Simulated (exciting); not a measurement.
## A series of single points on TiRh

System: TiRh (P4/mmm, 2 atoms in the cell).
Method: Kohn-Sham DFT of a periodic cell, PBE, all-electron LAPW+lo, shipped species files, no spin polarisation (exciting sodium).

The 7 runs differ only in the geometry, by an even scaling of the cell at fixed fractional positions. The structure derives from an entry of the Crystallography Open Database.

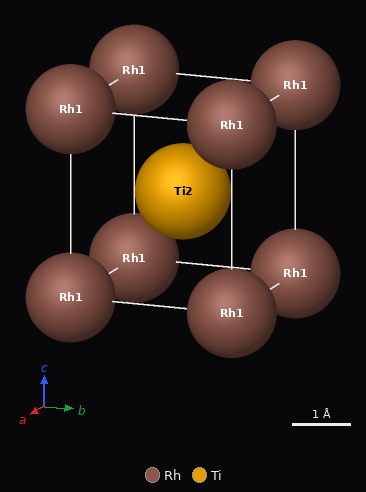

Figure 1. The structure of run 4 (spheres-only view of the cell of the calculation, seen slightly off an axis; atoms are numbered from 1 in the order of the input).

**Input of run 4**
```
<input>
  <title>TiRh</title>
  <structure speciespath="./" tshift="false">
    <crystal scale="1">
      <basevect>5.646501660382 0.000000000000 0.000000000000</basevect>
      <basevect>0.000000000000 5.646501660382 0.000000000000</basevect>
      <basevect>0.000000000000 0.000000000000 6.330582517496</basevect>
    </crystal>
    <species speciesfile="Rh.xml" rmt="2.3">
      <atom coord="0.000000000000 0.000000000000 0.000000000000"/>
    </species>
    <species speciesfile="Ti.xml" rmt="2">
      <atom coord="0.500000000000 0.500000000000 0.500000000000"/>
    </species>
  </structure>
  <groundstate do="fromscratch" ngridk="9 9 8" rgkmax="9" gmaxvr="14" lmaxapw="10" lmaxmat="10" lmaxvr="8" xctype="GGA_PBE" stype="Fermi Dirac" swidth="0.00183747" nempty="18" ValenceRelativity="iora*" epsengy="1e-05" epspot="1e-05" maxscl="60" tforce="true" outputlevel="normal"/>
  <properties>
    <chargedensityplot>
      <plot3d>
        <box grid="15 15 17">
          <origin coord="0 0 0"/>
          <point coord="1 0 0"/>
          <point coord="0 1 0"/>
          <point coord="0 0 1"/>
        </box>
      </plot3d>
    </chargedensityplot>
    <elfplot>
      <plot3d>
        <box grid="15 15 17">
          <origin coord="0 0 0"/>
          <point coord="1 0 0"/>
          <point coord="0 1 0"/>
          <point coord="0 0 1"/>
        </box>
      </plot3d>
    </elfplot>
    <exccplot>
      <plot3d>
        <box grid="15 15 17">
          <origin coord="0 0 0"/>
          <point coord="1 0 0"/>
          <point coord="0 1 0"/>
          <point coord="0 0 1"/>
        </box>
      </plot3d>
    </exccplot>
  </properties>
</input>
```

Command:
```bash
OMP_NUM_THREADS=1 exciting_smp
```

Lattice vectors (Å) and fractional positions of run 4:
```
   2.988000    0.000000    0.000000
   0.000000    2.988000    0.000000
   0.000000    0.000000    3.350000
Rh  0.000000  0.000000  0.000000
Ti  0.500000  0.500000  0.500000
```

Run 2 has the same physical settings and fractional positions; its lattice vectors (Å) are:
```
   2.947617    0.000000    0.000000
   0.000000    2.947617    0.000000
   0.000000    0.000000    3.304724
```

**Results, with one run withheld**

```tsv
run	volume per atom (Å³)	free energy per atom, from the lowest run given (meV)
1	14.057	40.33
2	14.356	?
3	14.656	5.09
4	14.955	0.00
5	15.254	1.96
6	15.553	10.63
7	15.852	25.06
```

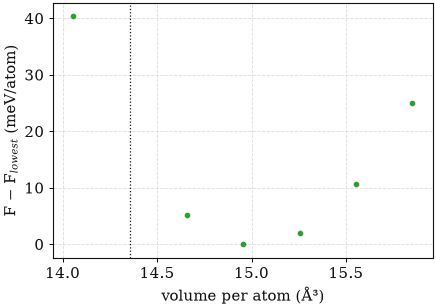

Figure 2. Free energy per atom of the runs given; the dotted line marks run 2.

Estimate the energy of run 2 from the others.

A cubic polynomial in V^(−2/3) (the Birch–Murnaghan form), fitted to the 6 runs given, misses them by at most 0.06 meV per atom. With x = V^(−2/3) − 0.16416 Å⁻², it reads F = −0.17107 − 219.03 x + 7.421e+05 x² + 2.3726e+05 x³ (meV per atom). At run 2 it gives 18.30 meV per atom, and the run itself gives 18.16. The fit has its minimum at 15.015 Å³ per atom, where V d²F/dV² gives 190 GPa. Cell shape and fractional positions are held, so this is the stiffness under even scaling; the relaxed bulk modulus wasn't computed.

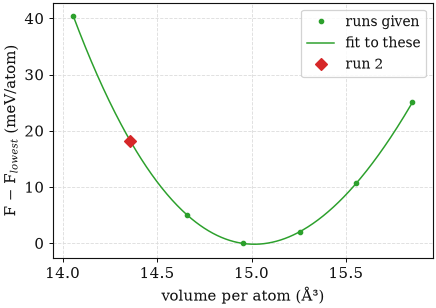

Figure 3. The fit and the withheld run.

**Some lines of the output (run 2)**
```
[...]
 Total energy                               :     -5639.14119206
 Fermi energy                               :         0.45805920
 DOS at Fermi energy (states/Ha/cell)       :        66.72043676
 Absolute change in total energy   (target) :  0.409844E-04  ( 0.100000E-04)
 Total energy                               :     -5639.14118453
 Fermi energy                               :         0.45805922
 DOS at Fermi energy (states/Ha/cell)       :        66.72044756
 Absolute change in total energy   (target) :  0.753268E-05  ( 0.100000E-04)
 Total energy                               :     -5639.14118351
 DOS at Fermi energy (states/Ha/cell)       :        66.72043800
 Absolute change in total energy   (target) :  0.101972E-05  ( 0.100000E-04)
 Total energy                               :     -5639.14118595
 Fermi energy                               :         0.45805921
 DOS at Fermi energy (states/Ha/cell)       :        66.72043952
```

Wall-clock times with 2 atoms in the input: PBE equation of state (6 runs), 4.3 to 5.3 min each; PBE single point, 6.1 min. They ran on one thread of Arm Neoverse N1. This isn't a like-for-like benchmark. The hosts were shared, so the times are rough.
